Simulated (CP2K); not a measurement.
## RuN: 6 runs along one coordinate

System: RuN (F-43m, 2 atoms in the cell).
Method: Kohn-Sham DFT of a periodic cell, LDA, GTH-PADE with UZH-TZVP basis, no spin polarisation (CP2K 2026.2).

The 6 runs differ only in the geometry, by an even scaling of the cell at fixed fractional positions. The structure derives from a Materials Project entry.

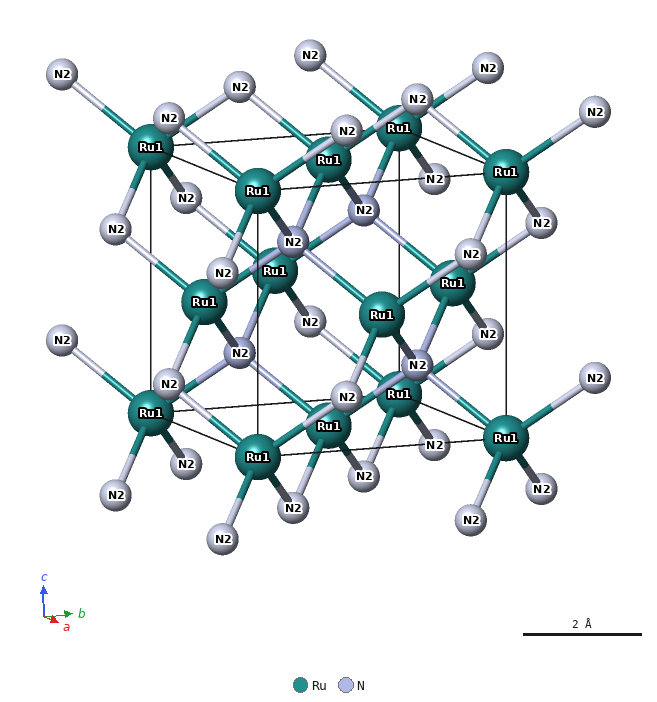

Figure 1. The structure of run 4 (ball-and-stick view of the cell 4 times as large as that of the calculation, set on its symmetry axes, seen slightly off an axis; neighbours outside the cell are drawn fainter; atoms are numbered from 1 in the order of the input). An atom can appear more than once, as a periodic image.

### Input of run 4
```
&GLOBAL
  PROJECT run_eos
  RUN_TYPE ENERGY_FORCE
  PRINT_LEVEL LOW
&END GLOBAL
&FORCE_EVAL
  METHOD QS
  STRESS_TENSOR ANALYTICAL
  &DFT
    BASIS_SET_FILE_NAME BASIS_MOLOPT_UZH
    POTENTIAL_FILE_NAME GTH_POTENTIALS
    WFN_RESTART_FILE_NAME previous-RESTART.kp
    &MGRID
      CUTOFF 450
      REL_CUTOFF 60
      NGRIDS 4
    &END MGRID
    &QS
      METHOD GPW
      EPS_DEFAULT 1.0E-10
    &END QS
    &KPOINTS
      SCHEME MONKHORST-PACK 10 10 10
      GAMMA_CENTERED T
      SYMMETRY T
      SYMMETRY_BACKEND SPGLIB
    &END KPOINTS
    &SCF
      SCF_GUESS RESTART
      EPS_SCF 1.0E-6
      MAX_SCF 100
      ADDED_MOS 13
      CHOLESKY OFF
      EPS_EIGVAL 1.0E-7
      &DIAGONALIZATION ON
        ALGORITHM STANDARD
      &END DIAGONALIZATION
      &MIXING ON
        METHOD BROYDEN_MIXING
        ALPHA 0.4
        BETA 1.5
        NBUFFER 8
      &END MIXING
      &SMEAR ON
        METHOD FERMI_DIRAC
        ELECTRONIC_TEMPERATURE 116.05
      &END SMEAR
    &END SCF
    &XC
      &XC_FUNCTIONAL
        &LDA_X
        &END LDA_X
        &LDA_C_PW
        &END LDA_C_PW
      &END XC_FUNCTIONAL
    &END XC
    &PRINT
      &KPOINTS ON
      &END KPOINTS
      &MULLIKEN ON
      &END MULLIKEN
      &MO ON
        ENERGIES T
        OCCUPATION_NUMBERS T
        &EACH
          QS_SCF 0
        &END EACH
        ADD_LAST NUMERIC
      &END MO
    &END PRINT
  &END DFT
  &SUBSYS
    &CELL
      ABC 3.2488034221 3.2488034222 3.2488034222
      ALPHA_BETA_GAMMA 59.9999999993 59.9999999998 59.9999999998
      PERIODIC XYZ
    &END CELL
    &COORD
      SCALED
      Ru  0.0000000000 0.0000000000 0.0000000000
      N   0.2500000000 0.2500000000 0.2500000000
    &END COORD
    &KIND Ru
      BASIS_SET TZVP-MOLOPT-PBE-GTH-q16
      POTENTIAL GTH-PADE-q16
    &END KIND
    &KIND N
      BASIS_SET TZVP-MOLOPT-PBE-GTH-q5
      POTENTIAL GTH-PADE-q5
    &END KIND
    &PRINT
      &ATOMIC_COORDINATES ON
      &END ATOMIC_COORDINATES
      &CELL ON
      &END CELL
      &SYMMETRY ON
      &END SYMMETRY
    &END PRINT
  &END SUBSYS
  &PRINT
    &FORCES ON
    &END FORCES
    &STRESS_TENSOR ON
    &END STRESS_TENSOR
  &END PRINT
&END FORCE_EVAL
```

Command:
```bash
OMP_NUM_THREADS=1 cp2k.psmp -i run_eos.inp -o run_eos.out
```

Lattice vectors (Å) and fractional positions of run 4:
```
   3.248803    0.000000    0.000000
   1.624402    2.813546    0.000000
   1.624402    0.937849    2.652637
Ru  0.000000  0.000000  0.000000
N   0.250000  0.250000  0.250000
```

Run 2 has the same physical settings and fractional positions; its lattice vectors (Å) are:
```
   3.183810    0.000000    0.000000
   1.591905    2.757260    0.000000
   1.591905    0.919087    2.599570
```

### Results, with one run withheld

```csv
run,volume per atom (Å³),"free energy per atom, from the lowest run given (meV)",pressure (GPa)
1,11.173,0.00,2.25
2,11.410,?,?
3,11.648,11.92,−9.83
4,12.123,55.83,−19.39
5,12.361,87.63,−23.39
6,12.599,125.01,−26.93
```

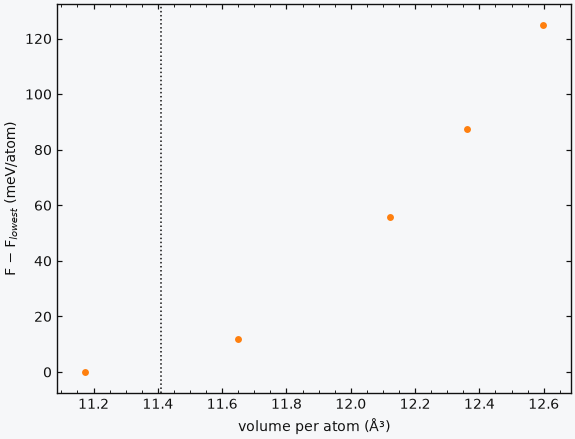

Figure 2. Free energy per atom of the runs given; the dotted line marks run 2.

What should run 2 give?

A cubic polynomial in V^(−2/3) (the Birch–Murnaghan form), fitted to the 5 runs given, misses them by at most 0.01 meV per atom. With x = V^(−2/3) − 0.19119 Å⁻², it reads F = 37.816 − 9610.3 x + 5.924e+05 x² + 1.1267e+06 x³ (meV per atom). At run 2 it gives 1.45 meV per atom, and the run itself gives 1.49. The slope of the fit gives a pressure −dF/dV of −4.13 GPa there, and the run prints −4.14 GPa. The fit has its minimum at 11.254 Å³ per atom, where V d²F/dV² gives 311 GPa: the bulk modulus at this level, since symmetry fixes the shape and the positions.

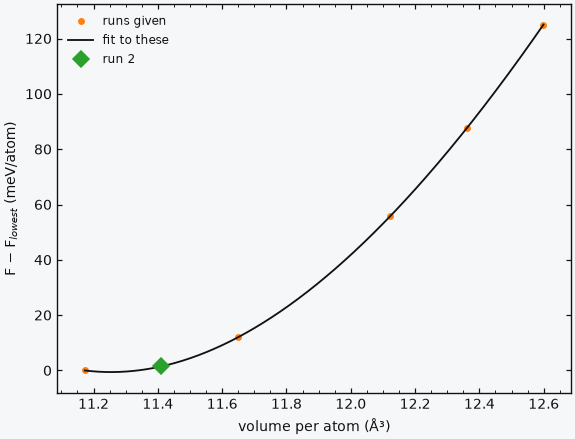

Figure 3. The fit and the withheld run.

### Some lines of the output (run 2)
```
[...]
 CELL| Volume [angstrom^3]:                                            22.820564
 CELL_REF| Volume [angstrom^3]:                                        22.820564
                        Smear method:                                FERMI_DIRAC
  Step     Update method      Time    Convergence         Total energy    Change
  Fermi energy:                                                 0.48655296538328
  Total energy:                                              -104.72047216029470
  Total energy (extrapolated to T->0):                       -104.72046518530661
 MO| E(Fermi):            0.486553 a.u.         13.239780 eV
 MO| Band gap:            0.072685 a.u.          1.977856 eV
 MO| Band gap:            0.111130 a.u.          3.024004 eV
```

Notes: The cell holds an odd number of electrons but the run has no spin polarisation.

Cost: 6 timed runs behind this (LDA single point; inputs of 2 atoms) took 2.1 to 5.1 min of wall time each (median 3 min), on one thread of AMD EPYC 7R43 (Zen 3). The hosts were shared with other jobs, which can slow a run.
